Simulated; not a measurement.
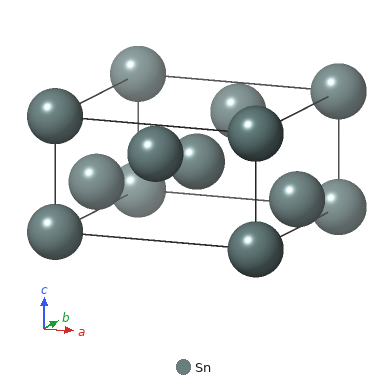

An orthographic spheres-only view of the structure, slightly off an axis. The conventional unit cell is drawn as a box.

Sn, β-tin type, space group I4_1/amd (No. 141), a = 5.929 Å, b = 5.929 Å, c = 3.233 Å, α = 90.00°, β = 90.00°, γ = 90.00°. The structure was taken from a structure listed in the Materials Project. Earlier steps of the study, as a rule a relaxation of our own, may have changed the cell and positions, so they can lie some per cent off the listed ones. An electronic-structure calculation with the program was run on it.

This one geometry was computed with an electronic-structure code (DFT, plane waves, PAW) at four levels of theory: PBE, r2SCAN, LDA and PBE with spin-orbit coupling.

Question: Which level gives the highest pressure at this volume, and what does that say about its equilibrium volume?

Answer: Highest: PBE (0.0 GPa) and PBE with spin-orbit coupling (0.0 GPa), which points to the largest equilibrium volume. Lowest, with the smallest volume: LDA (-4.0 GPa). Levels within 0.5 GPa of each other can't be told apart.

Question: How does the band gap change with the level of theory?

Answer: All levels give a metal.

Question: Collect the results in a table.

Answer:
| level | cutoff (eV) | k-mesh of the run's cell | gap (eV) | pressure (GPa) |
| --- | --- | --- | --- | --- |
| PBE | 420 | 14×14×14 | metal | 0.0 |
| r2SCAN | 500 | 14×14×14 | metal | -1.5 |
| LDA | 420 | 14×14×14 | metal | -4.0 |
| PBE with spin-orbit coupling | 420 | 14×14×14 | metal | 0.0 |

Gaps are taken on the k-mesh, the band path or extra points of each run.

Wall time of the runs with 2 atoms in the input: PBE single point, 28 s; LDA single point, 54 s; r2SCAN single point, 94 s; PBE single point with spin-orbit coupling, 2.2 min. They ran on one thread of AMD EPYC 7R43 (Zen 3) or AMD EPYC 9R45 (Zen 5). Launch command: `dft run input.yaml --threads 1 --pin off --max-ram 2560MiB --backend cpu --events-out ev --progress --plain --runs-dir out`. This isn't a like-for-like benchmark. The hosts were shared with other jobs. The program was a development build.
